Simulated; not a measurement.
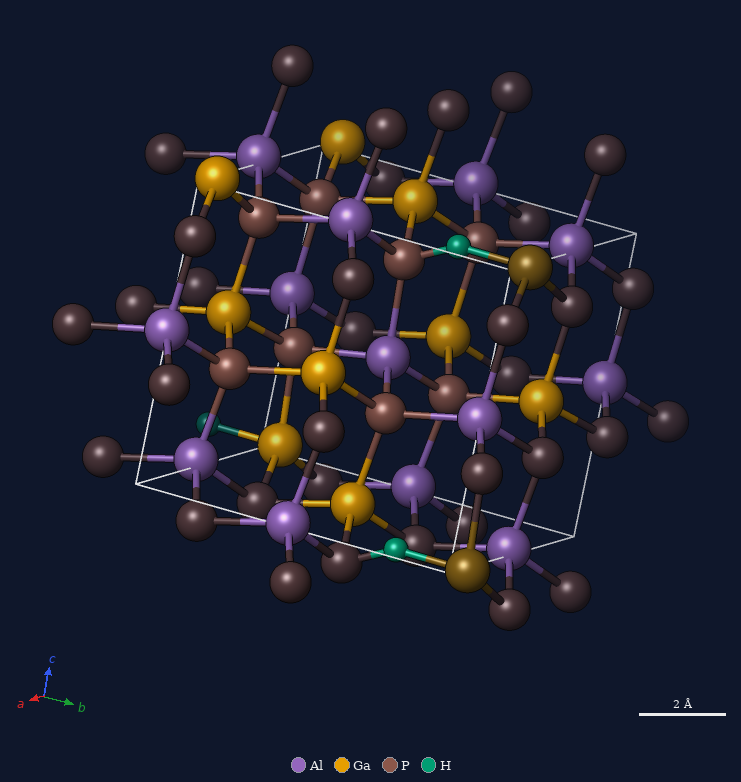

The structure (ball-and-stick view of the cell of the calculation, seen slightly off an axis; neighbours outside the cell are drawn fainter). An atom can appear more than once, as a periodic image.

## Run report: Al$_{4}$Ga$_{4}$P$_{8}$H (charge +1), single-point calculation (part 1 of 2)

The run: single-point calculation of Al$_{4}$Ga$_{4}$P$_{8}$H (defect cell, 17 atoms in the cell, total charge +1). Method and program: DFT, PBE, dispersion d4, plane waves, PAW, spin-polarised.

The structure derives from a Materials Project entry.

## Output
```
Engine: dft, x86_64-unknown-linux-gnu
Pseudopotentials: kind: paw
Pseudopotential: Al, paw, valence charge 3, recommended cutoff 420 eV (normal), Al.paw
Pseudopotential: Ga, paw, valence charge 13, recommended cutoff 420 eV (normal), Ga.paw
Pseudopotential: P, paw, valence charge 5, recommended cutoff 420 eV (normal), P.paw
Pseudopotential: H, paw, valence charge 1, recommended cutoff 420 eV (normal), H.paw
Functional definition: PBE
  parameter kappa = 0.804
  parameter beta = 0.06672455060314922
  exchange = pbe_x(kappa = kappa, mu = beta*pi^2/3)
  correlation = pbe_c(beta = beta)
Crystal: 17 atoms, lattice volume = 334.068 Å³
Basis set: ecut = 420 eV, 6463 PW (Γ), exchange–correlation on 108×108×108 points (8 copies of the dense FFT grid, shifted against one another)
Bands: 88, of which v1, the nominal top of the filled ones, is band 52 counted from 1 (51 counted from 0)
Symmetry: 1 space group operations
Space group: P1 (ITA 1), of the structure as read, at distance tolerance 6.9e-5 Å
Magnetic group: BNS 1.1 (UNI 1), of the structure as read, at distance tolerance 6.9e-5 Å
k-points: 14 of 27 (time reversal used)
Non-local potential: Al, projectors of the file, l = 0: 2, l = 1: 2, l = 2: 1
Non-local potential: Ga, projectors of the file, l = 0: 2, l = 1: 2, l = 2: 3, l = 3: 1
Non-local potential: P, projectors of the file, l = 0: 2, l = 1: 2, l = 2: 2
Non-local potential: H, projectors of the file, l = 0: 2, l = 1: 1
PAW form: soft (Blöchl's): semilocal exchange-correlation on the pseudo side does not see the compensation charge
PAW one-centre angular grid: Al, 110 points (default); XC on 64 Gauss nodes
PAW one-centre angular grid: Ga, 590 points (default); XC on 64 Gauss nodes
PAW one-centre angular grid: P, 110 points (default); XC on 64 Gauss nodes
PAW one-centre angular grid: H, 110 points (default); XC on 64 Gauss nodes
Initial density: superposition of atomic densities (chi_scale 0.1, normalization cell)
Starting moments: Σ|m| = 38 μB on 17 of 17 sites
Initial wavefunctions: pseudopotential atomic-orbital guess
Functional: x = pbe(κ = 0.804, μ = 0.2195149727645171), c = pbe(β = 0.06672455060314922)
SCF iter   1: F=—  HF=-23345.047934 eV  |F-HF|=—  |Δ(HF+E_count)|=         —  Δρ=1.26e-1 (↑9.87e-2 ↓1.26e-1)  dr2=9.87e0  dr2_m=3.69e1  M=0.507 μB ∫|m|=2.442 μB  β_m=0.30  ethr=3.10e-3  ⟨swp⟩=11.8  Hψ=13916  notcnv=0
preconditioner: auto → Kerker (q_TF=auto, 2.246 Å⁻¹)  [metal: Δε(μ)=0.044 eV  Ē_g=14.571 eV  σ=0.300 eV  W_gap=0.08  n_scr=58 (ndim 8)  ℏωp=20.7 eV  f_vac=0.000  D(μ)=2.39/eV (n_scr^D=8)]
spin=Collinear: Kerker preconditioning applied to the charge; magnetization (m = ρ↑ − ρ↓) channel mixes plain (no charge-response kernel on spin).
SCF iter   2: F=—  HF=-23354.497678 eV  |F-HF|=—  |Δ(HF+E_count)|=    9.45e0  Δρ=8.90e-2 (↑7.02e-2 ↓8.90e-2)  dr2=5.85e0  dr2_m=1.85e1  M=0.111 μB ∫|m|=1.746 μB  β_m=0.30  ethr=3.10e-3  ⟨swp⟩=1.5  Hψ=3612  notcnv=0  defer=209
SCF iter   3: F=—  HF=-23358.065955 eV  |F-HF|=—  |Δ(HF+E_count)|=    3.57e0  Δρ=5.67e-2 (↑5.67e-2 ↓5.27e-2)  dr2=3.16e-1  dr2_m=9.09e0  M=0.093 μB ∫|m|=1.331 μB  β_m=0.30  ethr=3.10e-3  ⟨swp⟩=2.0  Hψ=3552  notcnv=0  defer=209
SCF iter   4: F=—  HF=-23360.435724 eV  |F-HF|=—  |Δ(HF+E_count)|=    2.37e0  Δρ=3.94e-2 (↑3.94e-2 ↓3.79e-2)  dr2=1.77e-1  dr2_m=4.54e0  M=0.034 μB ∫|m|=1.018 μB  β_m=0.30  ethr=3.03e-4  ⟨swp⟩=2.3  Hψ=3612  notcnv=0  defer=400
SCF iter   5: F=—  HF=-23361.675848 eV  |F-HF|=—  |Δ(HF+E_count)|=    1.24e0  Δρ=2.73e-2 (↑2.71e-2 ↓2.73e-2)  dr2=2.28e-2  dr2_m=2.26e0  M=0.014 μB ∫|m|=0.782 μB  β_m=0.30  ethr=1.70e-4  ⟨swp⟩=2.5  Hψ=3345  notcnv=0  defer=400
SCF iter   6: F=—  HF=-23362.281702 eV  |F-HF|=—  |Δ(HF+E_count)|=   6.06e-1  Δρ=1.93e-2 (↑1.91e-2 ↓1.93e-2)  dr2=1.01e-2  dr2_m=1.13e0  M=0.007 μB ∫|m|=0.606 μB  β_m=0.30  ethr=2.19e-5  ⟨swp⟩=2.0  Hψ=3475  notcnv=0  defer=400
SCF iter   7: F=—  HF=-23362.585969 eV  |F-HF|=—  |Δ(HF+E_count)|=   3.04e-1  Δρ=1.37e-2 (↑1.35e-2 ↓1.37e-2)  dr2=2.48e-3  dr2_m=5.67e-1  M=0.004 μB ∫|m|=0.472 μB  β_m=0.30  ethr=9.73e-6  ⟨swp⟩=2.0  Hψ=3300  notcnv=0  defer=400
Mixer restart at iter 7: flushing history
spin-set hold released at iteration 7 (site moments contracting): the magnetisation degrees of freedom join the quasi-Newton model from the next iteration; the mixer history was flushed
SCF iter   8: F=—  HF=-23362.736822 eV  |F-HF|=—  |Δ(HF+E_count)|=   1.51e-1  Δρ=9.79e-3 (↑9.52e-3 ↓9.79e-3)  dr2=1.75e-3  dr2_m=2.85e-1  M=0.002 μB ∫|m|=0.369 μB  β_m=0.65  ethr=2.38e-6  ⟨swp⟩=2.6  Hψ=3601  notcnv=0  defer=400
SCF iter   9: F=—  HF=-23362.898424 eV  |F-HF|=—  |Δ(HF+E_count)|=   1.62e-1  Δρ=4.31e-4 (↑4.31e-4 ↓3.95e-4)  dr2=5.99e-4  dr2_m=4.19e-4  M=-0.000 μB ∫|m|=0.067 μB  β_m=0.62  ethr=1.69e-6  ⟨swp⟩=3.0  Hψ=4390  notcnv=0  defer=400
preconditioner: auto → Resta (q_TF=auto, 2.246 Å⁻¹)  ε∞=3.2  [insulator: Δε(μ)=0.987 eV  Ē_g=14.061 eV  σ=0.300 eV  W_gap=0.98  n_scr=58 (ndim 8)  ℏωp=20.7 eV  f_vac=0.000  D(μ)=0.03/eV (n_scr^D=0)  ε∞_Penn≈3.2]
spin=Collinear: Resta preconditioning applied to the charge; magnetization (m = ρ↑ − ρ↓) channel mixes plain (no charge-response kernel on spin).
SCF iter  10: F=—  HF=-23362.898882 eV  |F-HF|=—  |Δ(HF+E_count)|=   4.58e-4  Δρ=2.37e-4 (↑2.32e-4 ↓2.37e-4)  dr2=1.43e-4  dr2_m=1.48e-4  M=-0.000 μB ∫|m|=0.040 μB  β_m=0.67  ethr=5.76e-7  ⟨swp⟩=2.0  Hψ=3788  notcnv=0  defer=400
SCF iter  11: F=—  HF=-23362.899163 eV  |F-HF|=—  |Δ(HF+E_count)|=   2.81e-4  Δρ=1.20e-4 (↑1.18e-4 ↓1.20e-4)  dr2=2.97e-5  dr2_m=4.06e-5  M=-0.000 μB ∫|m|=0.021 μB  β_m=0.83  ethr=1.38e-7  ⟨swp⟩=2.0  Hψ=3561  notcnv=0  defer=400
SCF iter  12: F=—  HF=-23362.898517 eV  |F-HF|=—  |Δ(HF+E_count)|=   6.46e-4  Δρ=5.00e-5 (↑5.00e-5 ↓4.51e-5)  dr2=7.26e-6  dr2_m=6.47e-6  M=-0.000 μB ∫|m|=0.008 μB  β_m=0.87  ethr=2.86e-8  ⟨swp⟩=2.6  Hψ=4368  notcnv=0  defer=403
SCF iter  13: F=—  HF=-23362.898537 eV  |F-HF|=—  |Δ(HF+E_count)|=   1.93e-5  Δρ=1.00e-5 (↑9.56e-6 ↓1.00e-5)  dr2=5.06e-7  dr2_m=2.42e-7  M=-0.000 μB ∫|m|=0.002 μB  β_m=0.82  ethr=6.98e-9  ⟨swp⟩=2.5  Hψ=3685  notcnv=0  defer=403
SCF iter  14: F=—  HF=-23362.898538 eV  |F-HF|=—  |Δ(HF+E_count)|=   9.18e-7  Δρ=1.76e-6 (↑1.76e-6 ↓1.75e-6)  dr2=4.42e-8  dr2_m=1.35e-9  M=-0.000 μB ∫|m|=0.000 μB  β_m=0.72  ethr=9.62e-11  ⟨swp⟩=13.6  Hψ=16424  notcnv=0
SCF iter  15: F=—  HF=-23362.898538 eV  |F-HF|=—  |Δ(HF+E_count)|=   1.06e-8  Δρ=6.19e-7 (↑5.71e-7 ↓6.19e-7)  dr2=5.28e-9  dr2_m=3.75e-10  M=0.000 μB ∫|m|=0.000 μB  β_m=0.79  ethr=4.25e-11  ⟨swp⟩=4.0  Hψ=6078  notcnv=0
SCF iter  16: F=-23362.898538 eV  HF=-23362.898538 eV  |F-HF|=6.33e-10  |Δ(HF+E_count)|=   7.92e-9  Δρ=2.02e-7 (↑2.02e-7 ↓2.01e-7)  dr2=5.29e-10  dr2_m=6.36e-11  M=0.000 μB ∫|m|=0.000 μB  ethr=5.07e-12  ⟨swp⟩=3.0  Hψ=5374  notcnv=0
SCF 1 converged in 16 iterations: F = -23362.898538 eV  dr2 = 5.29e-10
  greatest PAW one-centre occupation: 0.995 electrons in one spin orbital (limit 2), on the Ga atom at site 5 (counted from 0), in its partial waves of l = 2
```

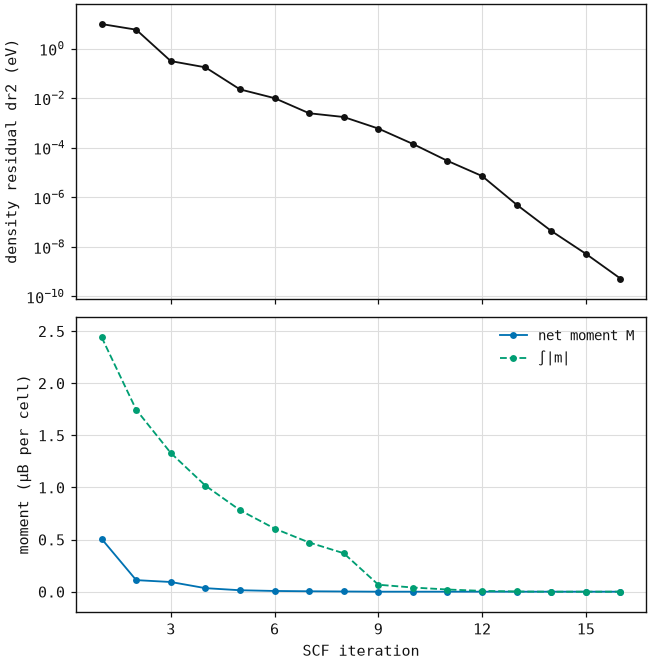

Convergence of the self-consistent field: density residual dr2 and magnetic moment against the SCF iteration. The residual falls at every step. The net moment goes from 0.5 to 0.0 μB per cell, and ∫|m| falls to zero.

```
WARN: the starting moments were not kept: the SCF closed with an absolute magnetisation of 2.5e-5 μB, where they sum to 38 μB in size (17 sites). That is at most 0.1 of that sum. Measured as dr2_m measures the in/out step, that magnetisation stands 1.1e-11 eV from none, at or under the dr2_threshold of 1.0e-7 eV: it is no larger than a step whose dr2_m would equal this threshold. The system may hold no moment; this SCF shows only that its start led to no more than that. To try another start: raise the starting moments (crystal.atoms[].spin, magnetization.per_species, magnetization.initial_magnetization, or on a non-collinear deck that types none of these the spinor_matrix: blocks that start its atoms; where the total moment is fixed, keep their sum and leave initial_magnetization as it is; typed ones take the place of any that the run laid by itself, positive ones on a crystal's lanthanoids without a Hubbard term where scf.initial_density.shell_occupations: [] is typed) or, if the notice of its spin-set hold's release reads "site moments contracting" or "site moments show no strong build", lengthen the hold (scf.mixing.spin_hold: { on: { confirm: 4 } }). Each may lead to a state that holds a moment. A second SCF, from the converged charge density, with the starting moments and any scf.initial_density.shell_occupations laid on it anew, would have followed, and was not run: the deck does not ask for one (magnetization.retry_lost_moments is false, the default). To let it run, set magnetization.retry_lost_moments: true and run the deck again, where that key's refused combinations let it; where memory then withholds it, that run's warning says so.
SCF converged after 16 iterations
Magnetization: 0.0000 μB (52.0000 up, 52.0000 down)
Absolute magnetization: 0.0000 μB (∫|ρ↑−ρ↓|, with the PAW one-centre terms)
Spin contamination: 0.0000 ħ² per cell (⟨S²⟩ above its minimum at these occupations)
Per-site moments (μB) at R_I (Å): [(-3.5144870081028245e-7, 0.9693965338924401), (-6.284816724436114e-7, 0.9700428735147537), (3.26478619820173e-7, 0.9751365628342845), (8.514141533617125e-8, 0.9725931339749749), (3.739015066713378e-7, 0.9708120054925051), (9.257439488042336e-8, 0.7693403424476997), (6.156371062834116e-7, 0.9777134800170312), (7.711329594246544e-7, 0.9746632707587749), (1.0332265406710668e-6, 0.9693965338924401), (-6.75246801413401e-7, 0.9518145089151181), (-1.394250139458819e-6, 0.9725931339749749), (-1.2636655337637946e-7, 0.5914598509717968), (-3.0650534552419826e-7, 0.9523349840310884), (6.9079524893101e-7, 0.9647810282671804), (-1.1115115025965167e-6, 0.9761451708760601), (-3.068528411862092e-7, 0.9732501089556765), (-1.6408491638438744e-8, 0.5914598509717968)]
Free energy (F): -23362.898538 eV
Harris-Foulkes:  -23362.898538 eV  (|F-HF|=6.33e-10)
Internal energy: -23362.897238 eV  (E = F + TS)
E sigma→0 (E₀):  -23362.897888 eV
Entropy (-TS):   -0.001300 eV (-0.076 meV/atom)
Fermi energy:    6.223267 eV
```

Timing: a run of the calculation behind this (17 atoms in its input) took 28 s (wall time) on 4 threads of AMD EPYC 7B13 (Zen 3), with a peak memory of 1.1 GiB. Launch command: `dft run input.yaml --threads 4 --pin off --max-ram 8192MiB --backend cpu --events-out ev --progress --plain --runs-dir out`. The host was shared, so the time is rough. The program was a development build.
